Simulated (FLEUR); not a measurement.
**Ru: 5 runs along one coordinate**

System: Ru (P6₃/mmc, 2 atoms in the cell).
Method: Kohn-Sham DFT of a periodic cell, PW91, all-electron, no spin polarisation (FLEUR MaX-R8.1 (later development tree)).

The 5 runs differ only in the geometry, by an even scaling of the cell at fixed fractional positions. The structure derives from an entry of the Crystallography Open Database.

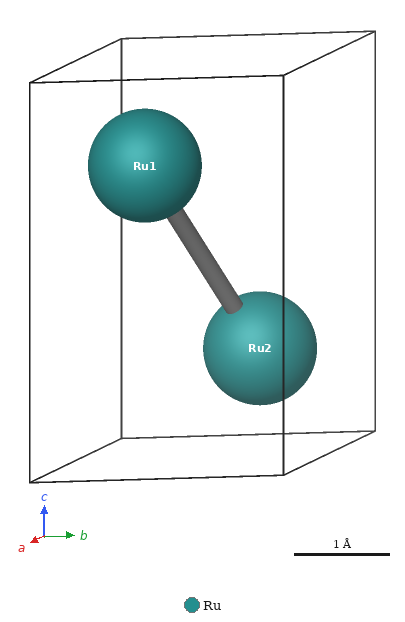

Figure 1. The structure of run 3 (ball-and-stick view of the cell of the calculation, seen slightly off an axis; atoms are numbered from 1 in the order of the input).

### Input of run 3
```
<?xml version="1.0" encoding="UTF-8" standalone="no"?>
<fleurInput fleurInputVersion="0.39">
   <comment>
      Ru                                                                                                  
   </comment>
   <calculationSetup>
      <cutoffs Kmax="4.36" Gmax="13.5" GmaxXC="13.5" numbands="0"/>
      <scfLoop itmax="60" minDistance="0.00001" maxIterBroyd="15" imix="Anderson" alpha="0.05" precondParam="0.0" spinf="2.0" sdNocoIR="T"/>
      <coreElectrons ctail="T" frcor="F" kcrel="0" coretail_lmax="0"/>
      <xcFunctional name="pw91" relativisticCorrections="F"/>
      <magnetism jspins="1"/>
      <soc l_soc="F" theta="0.0" phi="0.0" spav="F"/>
      <expertModes spex="0" secvar="F"/>
      <geometryOptimization l_f="F" forcealpha="1.0" forcemix="BFGS" epsdisp="0.00001" epsforce="0.00001"/>
      <ldaU l_linMix="F" mixParam="0.05" spinf="1.0"/>
   </calculationSetup>
   <cell>
      <bzIntegration valenceElectrons="32.0" mode="hist" fermiSmearingEnergy="0.00183747">
         <kPointListSelection listName="default-1"/>
         <!-- k-points included here -->
         <xi:include xmlns:xi="http://www.w3.org/2001/XInclude" href="kpts.xml"> </xi:include>
      </bzIntegration>
      <!-- symmetry operations included here -->
      <xi:include xmlns:xi="http://www.w3.org/2001/XInclude" href="sym.xml"> </xi:include>
      <bulkLattice scale="1.0000000000">
         <bravaisMatrix>
            <row-1>    5.1132209479426800     0.0000000000000000     0.0000000000000000</row-1>
            <row-2>   -2.5566104739713400     4.4281792361568231     0.0000000000000000</row-2>
            <row-3>    0.0000000000000000     0.0000000000000000     8.0916182929247409</row-3>
         </bravaisMatrix>
      </bulkLattice>
   </cell>
   <atomSpecies>
      <species name="Ruthenium (Ru)" element="Ru" atomicNumber="44">
         <mtSphere radius="2.25" gridPoints="767" logIncrement="0.017"/>
         <atomicCutoffs lmax="9" lnonsphr="7"/>
         <electronConfig flipSpins="F">
            <coreConfig>(1s1/2) (2s1/2) (2p1/2) (2p3/2) (3s1/2) (3p1/2) (3p3/2) (3d3/2) (3d5/2)</coreConfig>
            <valenceConfig>(4s1/2) (4p1/2) (4p3/2) (5s1/2) (4d3/2) (4d5/2)</valenceConfig>
            <stateOccupation state="(5s1/2)" spinUp="0.500000" spinDown="0.500000"/>
            <stateOccupation state="(4d3/2)" spinUp="1.400000" spinDown="1.400000"/>
            <stateOccupation state="(4d5/2)" spinUp="2.100000" spinDown="2.100000"/>
         </electronConfig>
         <energyParameters s="5" p="5" d="4" f="4"/>
         <lo type="SCLO" l="0" n="4" eDeriv="0"/>
         <lo type="SCLO" l="1" n="4" eDeriv="0"/>
         <lo type="SCLO" l="1" n="4" eDeriv="1"/>
         <lo type="SCLO" l="2" n="4" eDeriv="2"/>
         <lo type="SCLO" l="3" n="4" eDeriv="2"/>
      </species>
   </atomSpecies>
   <atomGroups>
      <atomGroup species="Ruthenium (Ru)">
         <relPos label="                   1">-1.000/3.000 1.000/3.000 -1.000/4.000</relPos>
         <relPos label="                   2">1.000/3.000 -1.000/3.000 1.000/4.000</relPos>
         <force calculate="T" relaxXYZ="TTT"/>
      </atomGroup>
   </atomGroups>
   <output dos="F" band="F" slice="F">
      <checks vchk="F" cdinf="F"/>
      <bandDOS minEnergy="-.5*Htr" maxEnergy="0.5*Htr" sigma="0.015" storeEVData="T"/>
      <vacuumDOS vacdos="F" integ="F" star="F" nstars="0" locx1="0.0" locy1="0.0" locx2="0.0" locy2="0.0" nstm="0" tworkf="0.0"/>
      <unfoldingBand unfoldBand="F" supercellX="1" supercellY="1" supercellZ="1"/>
      <plotting iplot="0" polar="F">
         <plot TwoD="T" vec1="  1.0  0.0  0.0" vec2="  0.0  1.0  0.0" vec3="  0.0  0.0  1.0" zero="  0.0  0.0  0.0" file="plot"/>
      </plotting>
      <chargeDensitySlicing numkpt="0" minEigenval="0.0" maxEigenval="0.0" nnne="0" pallst="F"/>
      <specialOutput eonly="F"/>
      <moessbauerParams electricFieldGradient="T" isomerShift="T" coreHyperfine="T" valenceHyperfine="T"/>
      <magneticCircularDichroism mcd="F" energyLo="-10.0" energyUp="0.0"/>
   </output>
  <!-- We include the file relax.xml here to enable relaxations (see documentation) -->
  <xi:include xmlns:xi="http://www.w3.org/2001/XInclude" href="relax.xml"> <xi:fallback/> </xi:include>
</fleurInput>
```

Command:
```bash
inpgen -f crystal.txt -profile fastHighL; fleur_MPI
```

Lattice vectors (Å) and fractional positions of run 3:
```
   2.705800    0.000000    0.000000
  -1.352900    2.343292    0.000000
   0.000000    0.000000    4.281900
Ru  0.666667  0.333333  0.750000
Ru  0.333333  0.666667  0.250000
```

Run 2 has the same physical settings and fractional positions; its lattice vectors (Å) are:
```
   2.669231    0.000000    0.000000
  -1.334615    2.311622    0.000000
   0.000000    0.000000    4.224029
```

### Results, with one run withheld

| run | volume per atom (Å³) | free energy per atom, from the lowest run given (meV) |
| --- | --- | --- |
| 1 | 12.760 | 84.01 |
| 2 | 13.032 | ? |
| 3 | 13.575 | 0.00 |
| 4 | 14.118 | 3.58 |
| 5 | 14.389 | 19.50 |

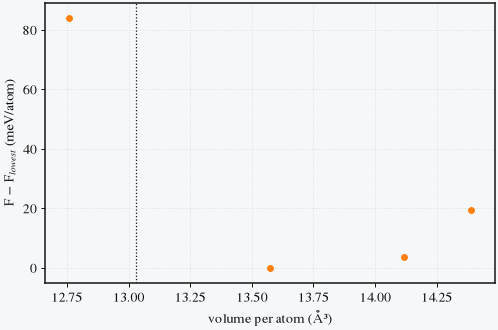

Figure 2. Free energy per atom of the runs given; the dotted line marks run 2.

Fit the runs given and predict run 2.

A quadratic polynomial in V^(−2/3) (the Birch–Murnaghan form), fitted to the 4 runs given, misses them by at most 0.16 meV per atom. With x = V^(−2/3) − 0.17477 Å⁻², it reads F = −2.6751 + 1911.7 x + 1.0107e+06 x² (meV per atom). At run 2 it gives 42.49 meV per atom, and the run itself gives 42.18. The fit has its minimum at 13.799 Å³ per atom, where V d²F/dV² gives 315 GPa. Cell shape and fractional positions are held, so this is the stiffness under even scaling; the relaxed bulk modulus wasn't computed.

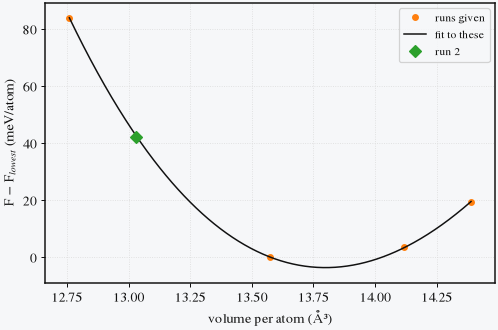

Figure 3. The fit and the withheld run.

### Output (run 2)
```
Welcome to FLEUR        (www.flapw.de)
      MaX-Release 8.1          (www.max-centre.eu)

 ========== k-point set info ==========
 Selected k-point list: default-1
 k-point list type: mesh
 11 x 11 x 6
 Number of k points: 64

 ------------Calculation Setup---------------------------
 Number of MPI-tasks      :            1
 Number of PE/node        :            1
 Number of OMP-threads    :            1
 Most efficient MPI parallelization for:
           1           2           4           8          16          32          64
 Additional eigenvalue parallelization possible
 Number of basis functions:          334
 Approximate size of matrices (H+S) per k-point:         0.002 GB
 --------------------------------------------------------

 Iteration:     1   Distance:      18.78887064 me/bohr^3

 Iteration:     2   Distance:      16.75261976 me/bohr^3

 Iteration:     3   Distance:       5.60101435 me/bohr^3

 Iteration:     4   Distance:       3.84140399 me/bohr^3

 Iteration:     5   Distance:       1.34071488 me/bohr^3

 Iteration:     6   Distance:       0.87613236 me/bohr^3

 Iteration:     7   Distance:       0.11529839 me/bohr^3

 Iteration:     8   Distance:       0.03750991 me/bohr^3

 Iteration:     9   Distance:       0.01139873 me/bohr^3

 Iteration:    10   Distance:       0.00179971 me/bohr^3

 Iteration:    11   Distance:       0.00111015 me/bohr^3

 Iteration:    12   Distance:       0.00023409 me/bohr^3

 Iteration:    13   Distance:       0.00001984 me/bohr^3

 Iteration:    14   Distance:       0.00002415 me/bohr^3

 Iteration:    15   Distance:       0.00000125 me/bohr^3

 ********************************************************************
 Run finished successfully
 Stop message:
   all done
 ********************************************************************
```

Run times: 5 timed runs behind this (PW91 equation of state; inputs of 2 atoms) took 32 to 37 s of wall time each (median 34 s), on one thread of Intel Xeon Platinum 8259CL (Skylake/Cascade Lake). The hosts were shared, so the times are rough.
